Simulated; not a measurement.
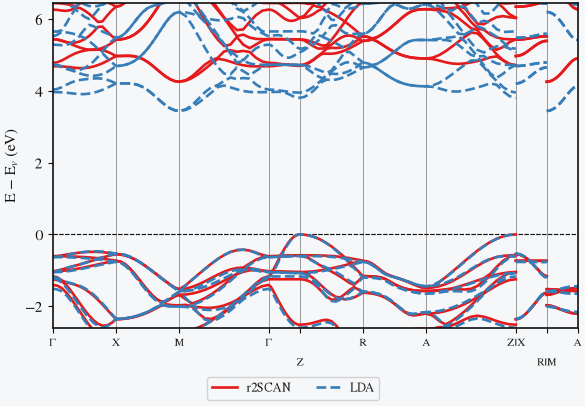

Band structures of CaHBr, space group P4/nmm (No. 129), 6 atoms in the cell (a = 3.858 Å, c = 7.911 Å (tetragonal axes)), by two methods on the same cell. Each is counted from its own valence-band top.

How do the methods compare?

Answer. r2SCAN gives a gap of 4.26 eV along the path and LDA gives a gap of 3.44 eV along the path. Over the top 3 filled bands the two differ by 0.03 eV on average.

Settings. r2SCAN: built-in PAW, no spin polarisation, no spin-orbit coupling, 7×7×4 k mesh, 500 eV cutoff, Fermi-Dirac smearing of 0.05 eV. LDA: built-in PAW, no spin polarisation, no spin-orbit coupling, 7×7×4 k mesh, 420 eV cutoff, Fermi-Dirac smearing of 0.05 eV.

Spin-orbit coupling is left out, which matters for Br. The PAW data sets were made with another functional. LDA, GGA and most meta-GGA functionals understate gaps.

Wall time of the runs with 6 atoms in the input: LDA band structure, 28 s; r2SCAN band structure, 52 s. They ran on 2 threads of Intel Xeon at 2.5 GHz (Skylake/Cascade Lake). This isn't a like-for-like benchmark. The hosts were shared with other jobs. The program was a development build.
